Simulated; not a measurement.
# Band-structure calculation of Ta$_{3}$N$_{5}$ (part 2 of 2)

The same run, continued: Ta$_{3}$N$_{5}$ (16 atoms in the cell); DFT, PBE0, plane waves, PAW, no spin polarisation; cutoff 420 eV, 4×4×2 k-mesh, fixed occupations. The structure derives from a Materials Project entry. The geometry comes from this level: r2SCAN.

Geometry of the input (Å; fractional positions):
```
1.9362  -5.1301  0.0000
1.9362  5.1301  0.0000
0.0000  0.0000  10.2973
Ta 0.1967  0.8033  0.7500
Ta 0.8667  0.1333  0.9400
Ta 0.1333  0.8667  0.0600
Ta 0.1333  0.8667  0.4400
Ta 0.8033  0.1967  0.2500
Ta 0.8667  0.1333  0.5600
N  0.0470  0.9530  0.8813
N  0.6921  0.3079  0.0741
N  0.3079  0.6921  0.9259
N  0.6921  0.3079  0.4259
N  0.2370  0.7630  0.2500
N  0.3079  0.6921  0.5741
N  0.0470  0.9530  0.6187
N  0.9530  0.0470  0.3813
N  0.7630  0.2370  0.7500
N  0.9530  0.0470  0.1187
```

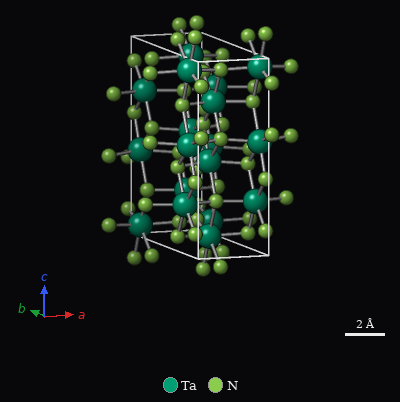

Fig. 1: The structure as given in the input (ball-and-stick view of the cell 2 times as large as that of the calculation, set on its symmetry axes, seen slightly off an axis; bonded neighbours outside the cell are drawn too). An atom can appear more than once, as a periodic image.

### Output, continued
```
SCF iter   1: F=—  HF=-63439.397042 eV  |F-HF|=—  |Δ(HF+E_count)|=         —  Δρ=7.91e-5  dr2=1.30e-5  ethr=5.43e-7  ⟨swp⟩=3.4  Hψ=2523  notcnv=0
preconditioner: auto → none  [insulator: Δε(μ)=2.996 eV  Ē_g=11.051 eV  n_scr=56 (ndim 8)  ℏωp=23.2 eV  f_vac=0.061]
SCF iter   2: F=—  HF=-63439.397040 eV  |F-HF|=—  |Δ(HF+E_count)|=   1.84e-6  Δρ=3.00e-5  dr2=1.55e-6  ethr=7.12e-9  ⟨swp⟩=4.0  Hψ=3347  notcnv=0
SCF iter   3: F=—  HF=-63439.397044 eV  |F-HF|=—  |Δ(HF+E_count)|=   4.53e-6  Δρ=1.56e-5  dr2=6.57e-7  ethr=4.89e-10  ⟨swp⟩=5.6  Hψ=3559  notcnv=0  defer=1
SCF iter   4: F=—  HF=-63439.397044 eV  |F-HF|=—  |Δ(HF+E_count)|=   1.39e-7  Δρ=6.30e-6  dr2=1.22e-7  ethr=4.41e-10  ⟨swp⟩=3.7  Hψ=2805  notcnv=0
SCF iter   5: F=—  HF=-63439.397044 eV  |F-HF|=—  |Δ(HF+E_count)|=   2.82e-7  Δρ=3.19e-6  dr2=1.98e-8  ethr=6.15e-11  ⟨swp⟩=6.1  Hψ=3038  notcnv=0  defer=1
SCF iter   6: F=—  HF=-63439.397044 eV  |F-HF|=—  |Δ(HF+E_count)|=   4.42e-9  Δρ=9.81e-7  dr2=6.85e-9  ethr=1.22e-11  ⟨swp⟩=3.0  Hψ=2393  notcnv=0
SCF iter   7: F=-63439.397045 eV  HF=-63439.397045 eV  |F-HF|=2.17e-9  |Δ(HF+E_count)|=   3.65e-8  Δρ=1.14e-6  dr2=3.55e-9  ethr=3.46e-12 (applied; sched 1.01e-12)  ⟨swp⟩=6.7  Hψ=3447  notcnv=0  defer=1
SCF 3 converged in 7 iterations: F = -63439.397045 eV  dr2 = 3.55e-9
  Residual-converged pass: ⟨swp⟩=2.1  Hψ=2116  notcnv=0  max |occ|·‖R‖ = 1.2e-6 eV (tolerance 1.3e-6 eV)  dr2=3.54e-9  dr2_onsite=7.54e-11  max |Δocc| = 0.0e0
hybrid outer 2: dexx = +7.361e-6 eV, tail = 5.23e-8 eV, Δε = 2.24e-3 eV (about 4.51e-5 eV left of the loop's levels), ΔF = 8.05e-3 eV/Å (tail 7.07e-4)
the search or the solves at the SCF's close seem to have found levels that the self-consistency loop had missed (the run counts 1). By its estimate they hold under 1e-12 electrons; where the run keeps them, the occupations were computed again with them
NSCF: frozen V_eff on 11 k-points
hybrid SCF converged: 2 outer / 16 inner (+5 warm-up), last move |dexx| = 7.36e-6 eV, tail = 5.23e-8 eV
Stability not checked: this state was not tested for a lower state beside it, because the functional holds exact exchange (a hybrid, or Hartree-Fock), whose exchange loop this test does not read (fock_operator; see scf.lower_state_search)
Free energy (F): -63439.397045 eV
Frozen-core exchange: fock
Harris-Foulkes:  -63439.397045 eV  (|F-HF|=2.17e-9)
Internal energy: -63439.397045 eV  (E = F + TS)
E sigma→0 (E₀):  -63439.397045 eV
Fermi energy:    10.912944 eV
--- Per-component energies (eV) ---
  E_band       = -1294.167387
  E_kinetic    = 3485.792655
  E_local      = -7429.284159  (includes V_loc(G=0)·N_el)
  E_nonlocal   = 545.080930
  E_hartree    = 2622.500306
  E_xc         = -1473.463232
  E_vxc        = -1532.565347  (∫ρ·V_xc dr)
  E_exx        = -404.918322  (= α·E_x^exact, valence–valence)
  E_paw        = -51668.451296  (= ΣΔE_a)
  E_vpaw       = -798.355284  (= ΣTr[D̂ρ^β])
  E_aug_tail   = 0.001820  (compensation charges beyond the density's cutoff)
  E_ewald      = -9096.236151
  E_core_change = -20.419596  (= ΣΔE_core)
  E_smearing   = -0.000000  (= −TS)
  E_closure    = -0.000000  (closes the sum)
  Σ components = -63439.397045   (vs F -63439.397045, Δ=-7.28e-12)
--- Forces (eV/Å), atoms counted from 1 ---
  atom   1  Ta     0.00000000     0.02437722     0.00000000
  atom   2  Ta     0.00000000    -0.03740442     0.07241520
  atom   3  Ta     0.00000000     0.03740442    -0.07241520
  atom   4  Ta     0.00000000     0.03740442     0.07241520
  atom   5  Ta     0.00000000    -0.02437722    -0.00000000
  atom   6  Ta     0.00000000    -0.03740442    -0.07241520
  atom   7  N      0.00000000     0.00153052     0.11607689
  atom   8  N      0.00000000    -0.12310454     0.04973880
  atom   9  N      0.00000000     0.12310454    -0.04973880
  atom  10  N      0.00000000    -0.12310454    -0.04973880
  atom  11  N      0.00000000     0.04051801     0.00000000
  atom  12  N      0.00000000     0.12310454     0.04973880
  atom  13  N      0.00000000     0.00153052    -0.11607689
  atom  14  N      0.00000000    -0.00153052     0.11607689
  atom  15  N      0.00000000    -0.04051801    -0.00000000
  atom  16  N      0.00000000    -0.00153052    -0.11607689
  max |Σ_I F_I| component: 2.78e-17 eV/Å
--- Stress (GPa, compression-positive) ---
       -0.707361      -0.000000       0.000000
       -0.000000      -1.621062      -0.000000
        0.000000      -0.000000      -1.946659
  P = ⅓ Tr σ = -1.4250 GPa (-14.250 kbar)
--- Band table (eV; the first three rows and the last of 14) ---
  k-point 0: bands = ["-60.6914", "-60.6906", "-60.4884", "-60.4879", "-60.4606", "-60.4603", "-26.0354", "-26.0144", "-25.9734", "-25.8344", "-25.8315", "-25.8270", "-25.8188", "-25.7870", "-25.6395", "-25.6237", "-25.5965", "-25.5964", "-25.5961", "-25.5810", "-25.5693", "-25.5352", "-25.4617", "-25.4309", "-6.2850", "-5.3425", "-5.1281", "-4.4426", "-4.3109", "-4.2108", "-3.7427", "-3.6443", "-3.3970", "-3.3872", "4.5443", "4.9509", "5.2696", "5.4736", "5.5424", "5.7858", "5.8303", "5.9616", "6.0698", "6.1591", "6.1646", "6.2609", "6.6072", "6.7299", "7.1927", "7.2836", "7.6960", "7.7125", "8.0805", "8.3450", "8.9839", "9.0139", "9.5009", "9.6199", "9.8286", "9.9212", "10.0215", "10.3281", "10.5470", "10.9129", "14.1491", "14.3730", "14.8374", "15.2244", "15.6282", "15.7581", "15.9873", "16.3713"]
  k-point 1: bands = ["-60.6910", "-60.6910", "-60.4882", "-60.4882", "-60.4605", "-60.4605", "-26.0242", "-26.0242", "-25.9322", "-25.9322", "-25.8268", "-25.8268", "-25.7829", "-25.7829", "-25.6117", "-25.6117", "-25.6063", "-25.6063", "-25.5731", "-25.5731", "-25.5672", "-25.5672", "-25.4514", "-25.4514", "-5.9703", "-5.9703", "-4.6875", "-4.6875", "-4.1679", "-4.1679", "-3.6358", "-3.6358", "-3.4814", "-3.4814", "4.9444", "4.9444", "5.0616", "5.0616", "5.5910", "5.5910", "5.6801", "5.6801", "6.3294", "6.3294", "6.4297", "6.4297", "6.6437", "6.6437", "7.1355", "7.1355", "7.5337", "7.5337", "8.8416", "8.8416", "8.9607", "8.9607", "9.6767", "9.6767", "9.8376", "9.8376", "10.1171", "10.1171", "10.2997", "10.2997", "14.2741", "14.2741", "15.2224", "15.2224", "15.4277", "15.4277", "16.3079", "16.3079"]
  k-point 2: bands = ["-60.6906", "-60.6900", "-60.4858", "-60.4857", "-60.4623", "-60.4620", "-26.0343", "-26.0130", "-25.9518", "-25.8950", "-25.8687", "-25.8589", "-25.8434", "-25.7860", "-25.6871", "-25.6534", "-25.6393", "-25.6033", "-25.5841", "-25.5748", "-25.5524", "-25.5280", "-25.4604", "-25.4498", "-5.7374", "-4.8024", "-4.6129", "-4.1291", "-4.0831", "-3.9476", "-3.6410", "-3.5854", "-3.3002", "-3.2909", "4.3474", "4.5475", "4.5771", "5.2600", "5.4903", "5.5020", "5.5804", "5.9002", "5.9078", "5.9449", "5.9627", "6.2730", "6.4710", "6.4715", "6.9456", "6.9861", "7.7133", "8.0580", "8.2124", "8.6464", "8.8995", "8.9702", "9.0495", "9.1048", "9.3311", "9.8683", "9.8925", "10.1406", "10.2649", "10.7847", "14.6405", "15.2917", "15.4664", "15.6900", "15.7116", "15.7522", "16.0655", "16.2381"]
  k-point 13: bands = ["-60.6909", "-60.6909", "-60.4790", "-60.4790", "-60.4698", "-60.4698", "-26.0264", "-26.0264", "-25.8501", "-25.8501", "-25.8327", "-25.8327", "-25.8198", "-25.8198", "-25.6757", "-25.6757", "-25.6402", "-25.6402", "-25.5380", "-25.5380", "-25.5095", "-25.5095", "-25.4855", "-25.4855", "-5.5276", "-5.5276", "-4.8277", "-4.8277", "-4.2780", "-4.2780", "-3.9923", "-3.9923", "-3.3836", "-3.3836", "4.7229", "4.7229", "5.0464", "5.0464", "5.4227", "5.4227", "5.6594", "5.6594", "6.3873", "6.3873", "6.5855", "6.5855", "6.7118", "6.7118", "7.8737", "7.8737", "8.4545", "8.4545", "8.6116", "8.6116", "8.6634", "8.6634", "9.0123", "9.0123", "9.4303", "9.4303", "9.5584", "9.5584", "10.2881", "10.2881", "14.2594", "14.2594", "15.3953", "15.3953", "15.7969", "15.7969", "16.3108", "16.3108"]
```

### File rho_z.tsv
```
# z_ang	rho[e/angstrom^3]
# format = dft-planar-average/11
# lattice	1.936181911	-5.130148453	0.000000000
# lattice	1.936181911	5.130148453	0.000000000
# lattice	0.000000000	0.000000000	10.297251198
# sites	16
# site	73	1.936181911	3.111479592	7.722938398
# site	73	1.936181911	-3.762085090	9.679474302
# site	73	1.936181911	3.762085090	0.617776895
# site	73	1.936181911	3.762085090	4.530848703
# site	73	1.936181911	-3.111479592	2.574312799
# site	73	1.936181911	-3.762085090	5.766402494
# site	7	1.936181911	4.648068919	9.074604853
# site	7	1.936181911	-1.970978068	0.762804244
# site	7	1.936181911	1.970978068	9.534446954
# site	7	1.936181911	-1.970978068	4.385821355
# site	7	1.936181911	2.698866115	2.574312799
# site	7	1.936181911	1.970978068	5.911429843
# site	7	1.936181911	4.648068919	6.371271944
# site	7	1.936181911	-4.648068919	3.925979254
# site	7	1.936181911	-2.698866115	7.722938398
# site	7	1.936181911	-4.648068919	1.222646345
0.000000	5.435729e-1
0.143017	5.760311e-1
0.286035	6.574259e-1
0.429052	7.513526e-1
0.572070	8.270944e-1
0.715087	8.750345e-1
0.858104	8.854873e-1
1.001122	8.366101e-1
1.144139	7.274179e-1
1.287156	5.947593e-1
1.430174	4.770524e-1
1.573191	3.898018e-1
1.716209	3.453168e-1
1.859226	3.594822e-1
2.002243	4.332208e-1
2.145261	5.422196e-1
2.288278	6.441799e-1
2.431295	7.062217e-1
2.574313	7.250622e-1
2.717330	7.062217e-1
2.860348	6.441799e-1
3.003365	5.422196e-1
3.146382	4.332208e-1
3.289400	3.594822e-1
3.432417	3.453168e-1
3.575434	3.898018e-1
3.718452	4.770524e-1
3.861469	5.947593e-1
4.004487	7.274179e-1
4.147504	8.366101e-1
4.290521	8.854873e-1
4.433539	8.750345e-1
4.576556	8.270944e-1
4.719573	7.513526e-1
4.862591	6.574259e-1
5.005608	5.760311e-1
5.148626	5.435729e-1
5.291643	5.760311e-1
5.434660	6.574259e-1
5.577678	7.513526e-1
5.720695	8.270944e-1
5.863712	8.750345e-1
6.006730	8.854873e-1
6.149747	8.366101e-1
6.292765	7.274179e-1
6.435782	5.947593e-1
6.578799	4.770524e-1
6.721817	3.898018e-1
6.864834	3.453168e-1
7.007852	3.594822e-1
7.150869	4.332208e-1
7.293886	5.422196e-1
7.436904	6.441799e-1
7.579921	7.062217e-1
7.722938	7.250622e-1
7.865956	7.062217e-1
8.008973	6.441799e-1
8.151991	5.422196e-1
8.295008	4.332208e-1
8.438025	3.594822e-1
8.581043	3.453168e-1
8.724060	3.898018e-1
8.867077	4.770524e-1
9.010095	5.947593e-1
9.153112	7.274179e-1
9.296130	8.366101e-1
9.439147	8.854873e-1
9.582164	8.750345e-1
9.725182	8.270944e-1
9.868199	7.513526e-1
10.011216	6.574259e-1
10.154234	5.760311e-1
```

### File v_z.tsv
```
# z_ang	v_es[eV]	v_tot[eV]
# format = dft-planar-average/11
# xc	pbe0
# density_cutoff_ev	1680
# datasets	Ta=:simpson_from_first_knot:soft:fock:shift=0	N=:simpson_from_first_knot:soft:fock:shift=0
# lattice	1.936181911	-5.130148453	0.000000000
# lattice	1.936181911	5.130148453	0.000000000
# lattice	0.000000000	0.000000000	10.297251198
# sites	16
# site	73	1.936181911	3.111479592	7.722938398
# site	73	1.936181911	-3.762085090	9.679474302
# site	73	1.936181911	3.762085090	0.617776895
# site	73	1.936181911	3.762085090	4.530848703
# site	73	1.936181911	-3.111479592	2.574312799
# site	73	1.936181911	-3.762085090	5.766402494
# site	7	1.936181911	4.648068919	9.074604853
# site	7	1.936181911	-1.970978068	0.762804244
# site	7	1.936181911	1.970978068	9.534446954
# site	7	1.936181911	-1.970978068	4.385821355
# site	7	1.936181911	2.698866115	2.574312799
# site	7	1.936181911	1.970978068	5.911429843
# site	7	1.936181911	4.648068919	6.371271944
# site	7	1.936181911	-4.648068919	3.925979254
# site	7	1.936181911	-2.698866115	7.722938398
# site	7	1.936181911	-4.648068919	1.222646345
0.000000	5.153987e0	-3.908710e0
0.143017	4.788338e0	-4.341694e0
0.286035	3.892174e0	-5.426316e0
0.429052	2.841075e0	-6.744019e0
0.572070	1.882988e0	-7.924951e0
0.715087	1.298767e0	-8.622647e0
0.858104	1.421369e0	-8.482591e0
1.001122	2.371430e0	-7.366087e0
1.144139	4.032566e0	-5.348880e0
1.287156	6.061102e0	-2.863722e0
1.430174	8.035925e0	-4.099823e-1
1.573191	9.512011e0	1.457425e0
1.716209	1.028052e1	2.424477e0
1.859226	1.019542e1	2.329004e0
2.002243	9.021838e0	1.028693e0
2.145261	7.096487e0	-1.062635e0
2.288278	5.100464e0	-3.173542e0
2.431295	3.611383e0	-4.776962e0
2.574313	3.065442e0	-5.444682e0
2.717330	3.611383e0	-4.776962e0
2.860348	5.100464e0	-3.173542e0
3.003365	7.096487e0	-1.062635e0
3.146382	9.021838e0	1.028693e0
3.289400	1.019542e1	2.329004e0
3.432417	1.028052e1	2.424477e0
3.575434	9.512011e0	1.457425e0
3.718452	8.035925e0	-4.099823e-1
3.861469	6.061102e0	-2.863722e0
4.004487	4.032566e0	-5.348880e0
4.147504	2.371430e0	-7.366087e0
4.290521	1.421369e0	-8.482591e0
4.433539	1.298767e0	-8.622647e0
4.576556	1.882988e0	-7.924951e0
4.719573	2.841075e0	-6.744019e0
4.862591	3.892174e0	-5.426316e0
5.005608	4.788338e0	-4.341694e0
5.148626	5.153987e0	-3.908710e0
5.291643	4.788338e0	-4.341694e0
5.434660	3.892174e0	-5.426316e0
5.577678	2.841075e0	-6.744019e0
5.720695	1.882988e0	-7.924951e0
5.863712	1.298767e0	-8.622647e0
6.006730	1.421369e0	-8.482591e0
6.149747	2.371430e0	-7.366087e0
6.292765	4.032566e0	-5.348880e0
6.435782	6.061102e0	-2.863722e0
6.578799	8.035925e0	-4.099823e-1
6.721817	9.512011e0	1.457425e0
6.864834	1.028052e1	2.424477e0
7.007852	1.019542e1	2.329004e0
7.150869	9.021838e0	1.028693e0
7.293886	7.096487e0	-1.062635e0
7.436904	5.100464e0	-3.173542e0
7.579921	3.611383e0	-4.776962e0
7.722938	3.065442e0	-5.444682e0
7.865956	3.611383e0	-4.776962e0
8.008973	5.100464e0	-3.173542e0
8.151991	7.096487e0	-1.062635e0
8.295008	9.021838e0	1.028693e0
8.438025	1.019542e1	2.329004e0
8.581043	1.028052e1	2.424477e0
8.724060	9.512011e0	1.457425e0
8.867077	8.035925e0	-4.099823e-1
9.010095	6.061102e0	-2.863722e0
9.153112	4.032566e0	-5.348880e0
9.296130	2.371430e0	-7.366087e0
9.439147	1.421369e0	-8.482591e0
9.582164	1.298767e0	-8.622647e0
9.725182	1.882988e0	-7.924951e0
9.868199	2.841075e0	-6.744019e0
10.011216	3.892174e0	-5.426316e0
10.154234	4.788338e0	-4.341694e0
```

### Summary

```tsv
quantity	value
outcome	converged
space group (tolerance 0.01 Å)	Cmcm (63)
electrons treated	128
free energy	−63439.3970 eV
Fermi energy	10.913 eV
gap on the k-point mesh	3.00 eV
pressure	−1.43 GPa
largest force (length of the vector)	0.133 eV/Å
hardware	1 × NVIDIA H100 80GB HBM3, 2 threads of AMD EPYC (Zen 3), 264 GiB of memory available, shared host
wall time	93 s (CPU time 2.7 min)
peak memory	3 GiB
```

### Remarks

The program warns: the exchange loop's threshold is looser than advised for the stress; the SCF threshold is looser than advised for the printed stress. Spin–orbit coupling is left out, which matters for Ta.
